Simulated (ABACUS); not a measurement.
RbCl: single-point calculation at one volume of an equation of state (part 2 of 2)

RbCl (Pm-3m, 2 atoms in the cell); Kohn-Sham DFT of a periodic cell, PBE, PseudoDojo NC SR 0.4.1 PBE standard, no spin polarisation (ABACUS 3.10.1); cutoff 1360.57 eV, 7×7×7 k-mesh, fermi-dirac of 0.05 eV. The structure derives from a Materials Project entry. It belongs to a series of runs on one base structure; here: volume scaled by 1.06. The settings are looser than a standard set-up, so the numbers are not reference values.

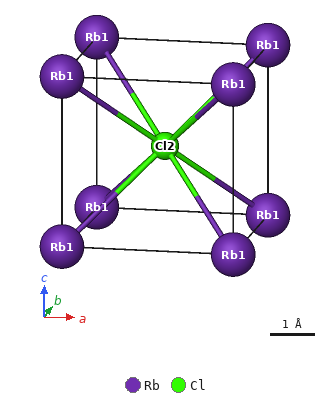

Figure 1. The input geometry (ball-and-stick view of the cell of the calculation, seen slightly off an axis; atoms are numbered from 1 in the order of the input).

## Log, continued
```
----------------------------------------------------------
     Energy           Rydberg                 eV
----------------------------------------------------------
 E_KohnSham     -87.1489207979       -1185.7218974027
 E_Harris       -87.1416459745       -1185.6229183515
 E_Fermi        0.3762337278         5.1189224772
----------------------------------------------------------

 LCAO ALGORITHM --------------- ION=   1  ELEC=   5--------------------------------

 Density error is 0.000562348023279
----------------------------------------------------------
     Energy           Rydberg                 eV
----------------------------------------------------------
 E_KohnSham     -87.1489257319       -1185.7219645325
 E_Harris       -87.1559244495       -1185.8171869713
 E_Fermi        0.3752053269         5.1049303658
----------------------------------------------------------

 LCAO ALGORITHM --------------- ION=   1  ELEC=   6--------------------------------

 Density error is 8.90159014281e-06
----------------------------------------------------------
     Energy           Rydberg                 eV
----------------------------------------------------------
 E_KohnSham     -87.1489267185       -1185.7219779561
 E_Harris       -87.1490281871       -1185.7233585067
 E_Fermi        0.3753547942         5.1069639727
----------------------------------------------------------

 LCAO ALGORITHM --------------- ION=   1  ELEC=   7--------------------------------

 Density error is 1.01969459822e-06
----------------------------------------------------------
     Energy           Rydberg                 eV
----------------------------------------------------------
 E_KohnSham     -87.1489267185       -1185.7219779562
 E_Harris       -87.1489367863       -1185.7221149361
 E_Fermi        0.3753461726         5.1068466703
----------------------------------------------------------

 LCAO ALGORITHM --------------- ION=   1  ELEC=   8--------------------------------

 Density error is 2.98587586918e-07
----------------------------------------------------------
     Energy           Rydberg                 eV
----------------------------------------------------------
 E_KohnSham     -87.1489267185       -1185.7219779562
 E_Harris       -87.1489307992       -1185.7220334764
 E_Fermi        0.3753460975         5.1068456481
----------------------------------------------------------

 LCAO ALGORITHM --------------- ION=   1  ELEC=   9--------------------------------

 Density error is 5.47167706093e-09
----------------------------------------------------------
     Energy           Rydberg                 eV
----------------------------------------------------------
 E_KohnSham     -87.1489267185       -1185.7219779562
 E_KS(sigma->0) -87.1489267185       -1185.7219779562
 E_Harris       -87.1489267812       -1185.7219788086
 E_band         -6.1735910108        -83.9960148684
 E_one_elec     -16.1255792742       -219.3997616800
 E_Hartree      14.3504270274        195.2475763061
 E_xc           -23.4136019140       -318.5583967335
 E_Ewald        -61.9601725578       -843.0113958488
 E_entropy(-TS) -0.0000000000        -0.0000000000
 E_descf        0.0000000000         0.0000000000
 E_exx          0.0000000000         0.0000000000
 E_Fermi        0.3753461494         5.1068463542
----------------------------------------------------------

 charge density convergence is achieved
 final etot is -1185.721978 eV
 EFERMI = 5.1068463542 eV

 STATE ENERGY(eV) AND OCCUPATIONS    NSPIN == 1
 1/20 kpoint (Cartesian) = 0.0000 0.0000 0.0000 (1822 pws)
       1       -22.7918     0.00583090
       2       -8.38410     0.00583090
       3       -6.70486     0.00583090
       4       -6.70486     0.00583090
       5       -6.70486     0.00583090
       6        3.68621     0.00583090
       7        3.68621     0.00583090
       8        3.68621     0.00583090
       9        7.68311    2.44668e-25

 2/20 kpoint (Cartesian) = 0.035597 0.0000 0.0000 (1839 pws)
       1       -22.7868      0.0349854
       2       -8.41013      0.0349854
       3       -6.70941      0.0349854
       4       -6.69538      0.0349854
       5       -6.69538      0.0349854
       6        3.33122      0.0349854
       7        3.68155      0.0349854
       8        3.68155      0.0349854
       9        8.18521    6.39028e-29

 3/20 kpoint (Cartesian) = 0.071194 0.0000 0.0000 (1853 pws)
       1       -22.7755      0.0349854
       2       -8.46627      0.0349854
       3       -6.70713      0.0349854
       4       -6.67393      0.0349854
       5       -6.67393      0.0349854
       6        2.63141      0.0349854
       7        3.67075      0.0349854
       8        3.67075      0.0349854
       9        9.39204    2.10442e-39

 4/20 kpoint (Cartesian) = 0.10679 0.0000 0.0000 (1849 pws)
       1       -22.7663      0.0349854
       2       -8.49311      0.0349854
       3       -6.68649      0.0349854
       4       -6.65658      0.0349854
       5       -6.65658      0.0349854
       6        2.03694      0.0349854
       7        3.66176      0.0349854
       8        3.66176      0.0349854
       9        10.9447    6.87548e-53

 5/20 kpoint (Cartesian) = 0.035597 0.035597 0.0000 (1838 pws)
       1       -22.7818      0.0699708
       2       -8.41754      0.0699708
       3       -6.77379      0.0699708
       4       -6.68639      0.0699708
       5       -6.65397      0.0699708
       6        3.20305      0.0699708
       7        3.54016      0.0699708
       8        3.68213      0.0699708
       9        8.59223    3.72610e-32

 6/20 kpoint (Cartesian) = 0.071194 0.035597 0.0000 (1838 pws)
       1       -22.7706       0.139942
       2       -8.43565       0.139942
       3       -6.80977       0.139942
       4       -6.66606       0.139942
       5       -6.65463       0.139942
       6        2.67643       0.139942
       7        3.50417       0.139942
       8        3.68319       0.139942
       9        9.62550    7.89567e-41

[... levels at 14 further k points ...]

 correction force for each atom along direction 1 is -2.61752e-16
 correction force for each atom along direction 2 is 1.37319e-15
 correction force for each atom along direction 3 is 1.13484e-15
------------------------------------------------------------------------------------------
 TOTAL-FORCE (eV/Angstrom)
------------------------------------------------------------------------------------------
                       Rb1         0.0000000000         0.0000000000         0.0000000000
                       Cl1         0.0000000000         0.0000000000         0.0000000000
------------------------------------------------------------------------------------------

----------------------------------------------------------------
 TOTAL-STRESS (KBAR)
----------------------------------------------------------------
        10.5003597956         0.0000000000         0.0000000000
        -0.0000000000        10.5003597956        -0.0000000000
         0.0000000000         0.0000000000        10.5003597956
----------------------------------------------------------------
 TOTAL-PRESSURE: 10.500360 KBAR

 --------------------------------------------
 !FINAL_ETOT_IS -1185.7219779561914947 eV
 --------------------------------------------
```

## Standard output
```
ABACUS v3.10.1

               Atomic-orbital Based Ab-initio Computation at UStc

%%%%%%%%%%%%%%%%%%%%%%%%%%%%%%%%%%%%%%%%%%%%%%%%%%%%%%%%%%%%%%%%%%%%%%%%%%%%%%%%%%%%%%%%%%%%%%%%%%%%%%%%%
 Warning: the number of valence electrons in pseudopotential > 1 for Rb: [Kr] 5s1
 Pseudopotentials with additional electrons can yield (more) accurate outcomes, but may be less efficient.
 If you're confident that your chosen pseudopotential is appropriate, you can safely ignore this warning.
%%%%%%%%%%%%%%%%%%%%%%%%%%%%%%%%%%%%%%%%%%%%%%%%%%%%%%%%%%%%%%%%%%%%%%%%%%%%%%%%%%%%%%%%%%%%%%%%%%%%%%%%%

 UNIFORM GRID DIM        : 50 * 50 * 50
 UNIFORM GRID DIM(BIG)   : 10 * 10 * 10
 ---------------------------------------------------------
 Self-consistent calculations for electrons
 ---------------------------------------------------------
 SPIN    KPOINTS         PROCESSORS  THREADS     NBASE
 1       20              4           4           9
 ---------------------------------------------------------
 Use Systematically Improvable Atomic bases
 ---------------------------------------------------------
 ELEMENT ORBITALS        NBASE       NATOM       XC
 Rb      2s1p-10au       5           1
 Cl      1s1p-7au        4           1
 ---------------------------------------------------------
 Initial plane wave basis and FFT box
 ---------------------------------------------------------
 -------------------------------------------
 SELF-CONSISTENT :
 -------------------------------------------
 START CHARGE      : atomic
 Returing early from merge_systems (na1==1 .or. na1==2)
 Returing early from merge_systems (na1==1 .or. na1==2)
 Returing early from merge_systems (na1==1 .or. na1==2)
 Returing early from merge_systems (na1==1 .or. na1==2)
 ITER       ETOT/eV          EDIFF/eV         DRHO
 GE1     -1.18569733e+03   0.00000000e+00   8.2443e-02
 GE2     -1.18569819e+03  -8.64964640e-04   2.7972e-02
 Returing early from merge_systems (na1==1 .or. na1==2)
 Returing early from merge_systems (na1==1 .or. na1==2)
 Returing early from merge_systems (na1==1 .or. na1==2)
 Returing early from merge_systems (na1==1 .or. na1==2)
 GE3     -1.18572213e+03  -2.39363835e-02   6.4916e-03
 Returing early from merge_systems (na1==1 .or. na1==2)
 Returing early from merge_systems (na1==1 .or. na1==2)
 Returing early from merge_systems (na1==1 .or. na1==2)
 Returing early from merge_systems (na1==1 .or. na1==2)
 GE4     -1.18572190e+03   2.32499370e-04   1.0722e-03
 GE5     -1.18572196e+03  -6.71298063e-05   5.6235e-04
 GE6     -1.18572198e+03  -1.34236023e-05   8.9016e-06
 Returing early from merge_systems (na1==1 .or. na1==2)
 Returing early from merge_systems (na1==1 .or. na1==2)
 Returing early from merge_systems (na1==1 .or. na1==2)
 Returing early from merge_systems (na1==1 .or. na1==2)
 GE7     -1.18572198e+03  -7.67593932e-11   1.0197e-06
 Returing early from merge_systems (na1==1 .or. na1==2)
 Returing early from merge_systems (na1==1 .or. na1==2)
 Returing early from merge_systems (na1==1 .or. na1==2)
 Returing early from merge_systems (na1==1 .or. na1==2)
 GE8     -1.18572198e+03   1.12142187e-11   2.9859e-07
 Returing early from merge_systems (na1==1 .or. na1==2)
 Returing early from merge_systems (na1==1 .or. na1==2)
 Returing early from merge_systems (na1==1 .or. na1==2)
 Returing early from merge_systems (na1==1 .or. na1==2)
 GE9     -1.18572198e+03  -4.64036634e-12   5.4717e-09
----------------------------------------------------------------
 TOTAL-STRESS (KBAR)
----------------------------------------------------------------
        10.5003597956         0.0000000000         0.0000000000
        -0.0000000000        10.5003597956        -0.0000000000
         0.0000000000         0.0000000000        10.5003597956
----------------------------------------------------------------
 TOTAL-PRESSURE: 10.500360 KBAR
```

## File mulliken.txt
```
 0
CALCULATE THE MULLIkEN ANALYSIS FOR EACH ATOM
 Total charge:	16
Decomposed Mulliken populations
0                             Zeta of Rb              Spin 1
s                                      0              2.0002
s                                      1              0.3114
SUM OVER M+Zeta                                       2.3116

pz                                     0              1.9999
px                                     0              1.9999
py                                     0              2.0002
SUM OVER M                                            6.0000
SUM OVER M+Zeta                                       6.0000

SUM OVER M+Zeta+L                                     8.3115

Total Charge on atom:                 Rb              8.3115


1                             Zeta of Cl              Spin 1
s                                      0              1.9676
SUM OVER M+Zeta                                       1.9676

pz                                     0              1.9497
px                                     0              1.8083
py                                     0              1.9628
SUM OVER M                                            5.7209
SUM OVER M+Zeta                                       5.7209

SUM OVER M+Zeta+L                                     7.6885

Total Charge on atom:                 Cl              7.6885
```

The run was set up as follows.

## The input
```
INPUT_PARAMETERS
suffix              RbCl
calculation         scf
basis_type          lcao
pseudo_dir          ./
orbital_dir         ./
symmetry            1
dft_functional      pbe
ecutwfc             100
pseudo_rcut         10
nspin               1
nbands              9
ks_solver           genelpa
smearing_method     fd
smearing_sigma      0.00367493
scf_thr             1e-07
scf_nmax            100
mixing_type         broyden
mixing_beta         0.7
cal_force           1
cal_stress          1
out_mul             1
```

## File STRU
```
ATOMIC_SPECIES
Rb 85.4678 Rb.upf
Cl 35.4500 Cl.upf

NUMERICAL_ORBITAL
Rb_confined-atom_10au_2s1p.orb
Cl_confined-atom_7au_1s1p.orb

LATTICE_CONSTANT
1.8897261246

LATTICE_VECTORS
4.0131660007 0.0000000000 0.0000000000
0.0000000000 4.0131660007 0.0000000000
0.0000000000 0.0000000000 4.0131660007

ATOMIC_POSITIONS
Direct

Rb
0.0
1
0.0000000000 0.0000000000 0.0000000000 1 1 1

Cl
0.0
1
0.5000000000 0.5000000000 0.5000000000 1 1 1
```

## File KPT
```
K_POINTS
0
Gamma
7 7 7 0 0 0
```

Launched with:
```bash
OMP_NUM_THREADS=1 mpirun -np 4 abacus > log
```

## Key numbers

- outcome: converged
- space group (tolerance 0.01 Å): Pm-3m (221)
- electrons treated: 16
- free energy: −1185.7220 eV
- Fermi energy: 5.107 eV
- gap on the k-point mesh: 3.91 eV
- pressure: 1.05 GPa
- largest force (length of the vector): under 0.001 eV/Å
- hardware: 4 threads of INTEL XEON PLATINUM @ 2.30GHz (Emerald Rapids), 24 GiB of memory available, shared host

Settings noted for this run: volume scaled by 1.06. The settings depart from the standard set-up of this series, which can bear on the numbers. Points of doubt noted for this run: home made orbitals.
